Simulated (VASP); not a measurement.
## Single-point calculation, with input and output: Mo (part 2 of 3)

Mo (defect cell, 17 atoms in the cell); Kohn-Sham DFT of a periodic cell, LDA, VASP PAW LDA potentials, recommended, no spin polarisation (VASP 6.6.1); cutoff 340 eV, 3×3×5 k-mesh, methfessel-paxton of 0.1 eV. The structure derives from a Materials Project entry. It belongs to a series of runs on one base structure; here: grid = ENCUT=340 dk=0.35 cell=3x3x2 ISMEAR=1 SIGMA=0.1 LREAL=Auto EDIFF=1e-06. The settings are looser than a standard set-up, so the numbers are not reference values.

Geometry of the input (Å; fractional positions):
```
-4.7514  4.7514  4.7514
4.7514  -4.7514  4.7514
3.1676  3.1676  -3.1676
Mo -0.0000  -0.0000  0.5000
Mo -0.0000  0.3333  0.0000
Mo -0.0000  0.3333  0.5000
Mo -0.0000  0.6667  0.0000
Mo -0.0000  0.6667  0.5000
Mo 0.3333  0.0000  0.0000
Mo 0.3333  0.0000  0.5000
Mo 0.3333  0.3333  0.0000
Mo 0.3333  0.3333  0.5000
Mo 0.3333  0.6667  0.0000
Mo 0.3333  0.6667  0.5000
Mo 0.6667  0.0000  0.0000
Mo 0.6667  0.0000  0.5000
Mo 0.6667  0.3333  0.0000
Mo 0.6667  0.3333  0.5000
Mo 0.6667  0.6667  0.0000
Mo 0.6667  0.6667  0.5000
```

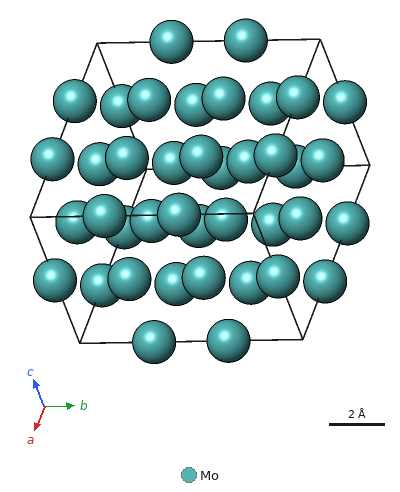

Fig. 1: The structure (spheres-only view of the cell of the calculation, seen at an oblique angle). An atom can appear more than once, as a periodic image.

### Parts of OUTCAR, continued
```
     69       4.7910      2.00000
     70       5.9202      2.00000
     71       6.2528      2.00000
     72       6.3380      2.00000
     73       6.5302      2.00000
     74       6.6123      2.00000
     75       6.6312      2.00000
     76       6.6448      2.00000
     77       6.7542      2.00000
     78       6.8128      2.00000
     79       6.8280      2.00000
     80       6.9905      2.00000
     81       7.1236      2.00000
     82       7.2737      2.00000
     83       7.2909      2.00000
     84       7.3616      2.00000
     85       7.4601      2.00000
     86       7.6638      2.00000
     87       7.8156      2.00000
     88       7.8577      2.00000
     89       8.0191      2.00000
     90       8.0841      2.00000
     91       8.1497      2.00000
     92       8.1918      2.00000
     93       8.2839      2.00000
     94       8.3541      2.00000
     95       8.3811      2.00000
     96       8.4776      2.00000
     97       8.5100      2.00000
     98       8.6058      2.00000
     99       8.8405      2.00000
    100       8.9220      2.00000
    101       9.1654      2.00000
    102       9.3326      2.00000
    103       9.3639      2.00000
    104       9.4863      2.00000
    105       9.5556      2.00000
    106       9.7493      2.00000
    107       9.8023      2.00000
    108       9.8937      2.00000
    109       9.9948      2.00000
    110      10.0911      2.00000
    111      10.1920      2.00000
    112      10.3882      2.00000
    113      10.5472      2.00000
    114      10.8290      2.00009
    115      10.9112      2.00510
    116      10.9771      2.04111
    117      11.2646     -0.07091
    118      11.3937     -0.00221
    119      11.5546     -0.00000
    120      11.8278     -0.00000
    121      12.0698     -0.00000
    122      12.2407     -0.00000
    123      12.3229     -0.00000
    124      12.3825     -0.00000
    125      12.3912     -0.00000
    126      12.4651     -0.00000
    127      12.5246     -0.00000
    128      12.5476     -0.00000
    129      12.6402     -0.00000
    130      12.6989     -0.00000
    131      12.7262     -0.00000

 k-point     3 :       0.3333    0.3333    0.0000
  band No.  band energies     occupation
      1     -49.6123      2.00000
      2     -49.6112      2.00000
      3     -49.5156      2.00000
      4     -49.4769      2.00000
      5     -49.4606      2.00000
      6     -49.4496      2.00000
      7     -49.4466      2.00000
      8     -49.4003      2.00000
      9     -49.3868      2.00000
     10     -49.3835      2.00000
     11     -49.3749      2.00000
     12     -49.3599      2.00000
     13     -49.3360      2.00000
     14     -49.3321      2.00000
     15     -49.3008      2.00000
     16     -49.2930      2.00000
     17     -49.2367      2.00000
     18     -24.4709      2.00000
     19     -24.4547      2.00000
     20     -24.4309      2.00000
     21     -24.3838      2.00000
     22     -24.3783      2.00000
     23     -24.3489      2.00000
     24     -24.3386      2.00000
     25     -24.2732      2.00000
     26     -24.2586      2.00000
     27     -24.2380      2.00000
     28     -24.1959      2.00000
     29     -24.1275      2.00000
     30     -24.1169      2.00000
     31     -24.0944      2.00000
     32     -23.9630      2.00000
     33     -23.9581      2.00000
     34     -23.8948      2.00000
     35     -23.8295      2.00000
     36     -23.7686      2.00000
     37     -23.7539      2.00000
     38     -23.6836      2.00000
     39     -23.6462      2.00000
     40     -23.6303      2.00000
     41     -23.6213      2.00000
     42     -23.6180      2.00000
     43     -23.6094      2.00000
     44     -23.6007      2.00000
     45     -23.5884      2.00000
     46     -23.5831      2.00000
     47     -23.5756      2.00000
     48     -23.5609      2.00000
     49     -23.5585      2.00000
     50     -23.5354      2.00000
     51     -23.4715      2.00000
     52     -23.3662      2.00000
     53     -23.3407      2.00000
     54     -23.3283      2.00000
     55     -23.3244      2.00000
     56     -23.3240      2.00000
     57     -23.2936      2.00000
     58     -23.2676      2.00000
     59     -23.2603      2.00000
     60     -23.2434      2.00000
     61     -23.2307      2.00000
     62     -23.2259      2.00000
     63     -23.2189      2.00000
     64     -23.2162      2.00000
     65     -23.2014      2.00000
     66     -23.1872      2.00000
     67     -23.1775      2.00000
     68     -23.1755      2.00000
     69       5.5569      2.00000
     70       5.5583      2.00000
     71       5.9150      2.00000
     72       6.2500      2.00000
     73       6.3244      2.00000
     74       6.5275      2.00000
     75       6.5400      2.00000
     76       6.6172      2.00000
     77       6.6378      2.00000
     78       6.6795      2.00000
     79       7.1073      2.00000
     80       7.1668      2.00000
     81       7.2337      2.00000
     82       7.2693      2.00000
     83       7.3443      2.00000
     84       7.5234      2.00000
     85       7.5883      2.00000
     86       7.6761      2.00000
     87       7.8925      2.00000
     88       8.0823      2.00000
     89       8.1069      2.00000
     90       8.1127      2.00000
     91       8.1805      2.00000
     92       8.3245      2.00000
     93       8.3779      2.00000
     94       8.4545      2.00000
     95       8.5293      2.00000
     96       8.6076      2.00000
     97       8.7296      2.00000
     98       8.7419      2.00000
     99       8.8436      2.00000
    100       9.0742      2.00000
    101       9.2496      2.00000
    102       9.3398      2.00000
    103       9.3725      2.00000
    104       9.4081      2.00000
    105       9.4891      2.00000
    106       9.5002      2.00000
    107       9.5136      2.00000
    108       9.5393      2.00000
    109       9.6794      2.00000
    110       9.8389      2.00000
    111      10.0514      2.00000
    112      10.1065      2.00000
    113      10.1145      2.00000
    114      10.7524      2.00000
    115      10.8976      2.00288
    116      11.2837     -0.06272
    117      11.2960     -0.05225
    118      11.4326     -0.00032
    119      11.5569     -0.00000
    120      11.6879     -0.00000
    121      11.7493     -0.00000
    122      11.7644     -0.00000
    123      11.8108     -0.00000
    124      11.8158     -0.00000
    125      12.0377     -0.00000
    126      12.1315     -0.00000
    127      12.2343     -0.00000
    128      12.2577     -0.00000
    129      12.2756     -0.00000
    130      12.3055     -0.00000
    131      12.3954     -0.00000

 k-point     4 :      -0.3333    0.3333    0.0000
  band No.  band energies     occupation
      1     -49.6408      2.00000
      2     -49.5849      2.00000
      3     -49.4927      2.00000
      4     -49.4765      2.00000
      5     -49.4704      2.00000
      6     -49.4555      2.00000
      7     -49.4406      2.00000
      8     -49.4049      2.00000
      9     -49.4037      2.00000
     10     -49.3883      2.00000
     11     -49.3623      2.00000
     12     -49.3438      2.00000
     13     -49.3366      2.00000
     14     -49.3354      2.00000
     15     -49.3071      2.00000
     16     -49.3055      2.00000
     17     -49.2276      2.00000
     18     -24.4668      2.00000
     19     -24.4326      2.00000
     20     -24.4062      2.00000
     21     -24.3863      2.00000
     22     -24.3482      2.00000
     23     -24.3259      2.00000
     24     -24.3231      2.00000
     25     -24.3215      2.00000
     26     -24.2981      2.00000
     27     -24.2107      2.00000
     28     -24.2028      2.00000
     29     -24.1611      2.00000
     30     -24.1128      2.00000
     31     -24.0347      2.00000
     32     -23.9678      2.00000
     33     -23.9471      2.00000
     34     -23.9131      2.00000
     35     -23.8917      2.00000
     36     -23.7804      2.00000
     37     -23.7665      2.00000
     38     -23.7528      2.00000
     39     -23.7379      2.00000
     40     -23.7075      2.00000
     41     -23.6752      2.00000
     42     -23.6196      2.00000
     43     -23.6094      2.00000
     44     -23.5602      2.00000
     45     -23.5541      2.00000
     46     -23.5438      2.00000
     47     -23.5256      2.00000
     48     -23.5099      2.00000
     49     -23.4843      2.00000
     50     -23.4584      2.00000
     51     -23.4179      2.00000
     52     -23.3887      2.00000
     53     -23.3699      2.00000
     54     -23.3568      2.00000
     55     -23.3541      2.00000
     56     -23.3301      2.00000
     57     -23.3076      2.00000
     58     -23.2968      2.00000
     59     -23.2736      2.00000
     60     -23.2584      2.00000
     61     -23.2497      2.00000
     62     -23.2396      2.00000
     63     -23.2004      2.00000
     64     -23.1944      2.00000
     65     -23.1862      2.00000
     66     -23.1651      2.00000
     67     -23.1613      2.00000
     68     -23.1579      2.00000
     69       4.7920      2.00000
     70       5.9268      2.00000
     71       6.1105      2.00000
     72       6.1834      2.00000
     73       6.4089      2.00000
     74       6.5740      2.00000
     75       6.6245      2.00000
     76       6.6392      2.00000
     77       6.7675      2.00000
     78       6.7749      2.00000
     79       6.8399      2.00000
     80       6.9608      2.00000
     81       7.1777      2.00000
     82       7.2291      2.00000
     83       7.4066      2.00000
     84       7.5056      2.00000
     85       7.7064      2.00000
     86       7.9363      2.00000
     87       7.9404      2.00000
     88       8.1369      2.00000
     89       8.2586      2.00000
     90       8.3142      2.00000
     91       8.3633      2.00000
     92       8.4111      2.00000
     93       8.4405      2.00000
     94       8.5559      2.00000
     95       8.6006      2.00000
     96       8.6942      2.00000
     97       8.7809      2.00000
     98       8.8659      2.00000
     99       9.0567      2.00000
    100       9.0973      2.00000
    101       9.2043      2.00000
    102       9.2794      2.00000
    103       9.3272      2.00000
    104       9.3658      2.00000
    105       9.3778      2.00000
    106       9.5686      2.00000
    107       9.6108      2.00000
    108       9.6541      2.00000
    109       9.7785      2.00000
    110       9.8657      2.00000
    111      10.0737      2.00000
    112      10.0831      2.00000
    113      10.1889      2.00000
    114      10.3500      2.00000
    115      10.3768      2.00000
    116      10.7505      2.00000
    117      10.8466      2.00023
    118      10.9050      2.00396
    119      11.1070      1.56300
    120      11.1364      1.10473
    121      11.2955     -0.05273
    122      11.7806     -0.00000
    123      11.7898     -0.00000
    124      11.9938     -0.00000
    125      12.0061     -0.00000
    126      12.2259     -0.00000
    127      12.3160     -0.00000
    128      12.3494     -0.00000
    129      12.4161     -0.00000
    130      12.5066     -0.00000
    131      12.6795     -0.00000

 k-point     5 :       0.0000    0.0000    0.2000
  band No.  band energies     occupation
      1     -49.6420      2.00000
      2     -49.5580      2.00000
      3     -49.4904      2.00000
      4     -49.4842      2.00000
      5     -49.4663      2.00000
      6     -49.4447      2.00000
      7     -49.4387      2.00000
      8     -49.4150      2.00000
      9     -49.4109      2.00000
     10     -49.3888      2.00000
     11     -49.3585      2.00000
     12     -49.3584      2.00000
     13     -49.3401      2.00000
     14     -49.3360      2.00000
     15     -49.2952      2.00000
     16     -49.2785      2.00000
     17     -49.2732      2.00000
     18     -24.3799      2.00000
     19     -24.3212      2.00000
     20     -24.3052      2.00000
     21     -24.2798      2.00000
     22     -24.2570      2.00000
     23     -24.2304      2.00000
     24     -24.2167      2.00000
     25     -24.1713      2.00000
     26     -24.1608      2.00000
     27     -24.1279      2.00000
     28     -24.1255      2.00000
     29     -24.1238      2.00000
     30     -24.0825      2.00000
     31     -24.0463      2.00000
     32     -24.0072      2.00000
     33     -23.9931      2.00000
     34     -23.9527      2.00000
     35     -23.9400      2.00000
     36     -23.9369      2.00000
     37     -23.9093      2.00000
     38     -23.8660      2.00000
     39     -23.8653      2.00000
     40     -23.8218      2.00000
     41     -23.8205      2.00000
     42     -23.8010      2.00000
     43     -23.6991      2.00000
     44     -23.6224      2.00000
     45     -23.6159      2.00000
     46     -23.5410      2.00000
     47     -23.5297      2.00000
     48     -23.5132      2.00000
     49     -23.5058      2.00000
     50     -23.4765      2.00000
     51     -23.4528      2.00000
     52     -23.4453      2.00000
     53     -23.3724      2.00000
     54     -23.3557      2.00000
     55     -23.3283      2.00000
     56     -23.2866      2.00000
     57     -23.2800      2.00000
     58     -23.2743      2.00000
     59     -23.2690      2.00000
     60     -23.2278      2.00000
     61     -23.2266      2.00000
     62     -23.2110      2.00000
     63     -23.2046      2.00000
     64     -23.1980      2.00000
     65     -23.1815      2.00000
     66     -23.1606      2.00000
     67     -23.1594      2.00000
     68     -23.1293      2.00000
     69       4.7102      2.00000
     70       6.3245      2.00000
     71       6.4987      2.00000
     72       6.5448      2.00000
     73       6.5556      2.00000
     74       6.6156      2.00000
     75       6.7049      2.00000
     76       6.7788      2.00000
     77       6.8257      2.00000
     78       6.8654      2.00000
     79       7.0864      2.00000
     80       7.1262      2.00000
     81       7.2327      2.00000
     82       7.3637      2.00000
     83       7.5693      2.00000
     84       7.6140      2.00000
     85       7.7354      2.00000
     86       7.8065      2.00000
     87       7.9065      2.00000
     88       7.9639      2.00000
     89       8.1593      2.00000
     90       8.1815      2.00000
     91       8.2384      2.00000
     92       8.3337      2.00000
     93       8.4142      2.00000
     94       8.4513      2.00000
     95       8.4638      2.00000
     96       8.5956      2.00000
     97       8.6807      2.00000
     98       8.7606      2.00000
     99       8.7929      2.00000
    100       8.8138      2.00000
    101       8.9808      2.00000
    102       9.2281      2.00000
    103       9.2587      2.00000
    104       9.3811      2.00000
    105       9.5835      2.00000
    106       9.6755      2.00000
    107       9.7052      2.00000
    108       9.7841      2.00000
    109       9.8800      2.00000
    110      10.0681      2.00000
    111      10.1919      2.00000
    112      10.2521      2.00000
    113      10.5101      2.00000
    114      10.6834      2.00000
    115      10.8184      2.00005
    116      10.8755      2.00104
    117      11.0817      1.84848
    118      11.1283      1.23978
    119      11.2730     -0.06918
    120      11.7531     -0.00000
```

The command was `mpirun -np 1 vasp_std > vasp.out`.
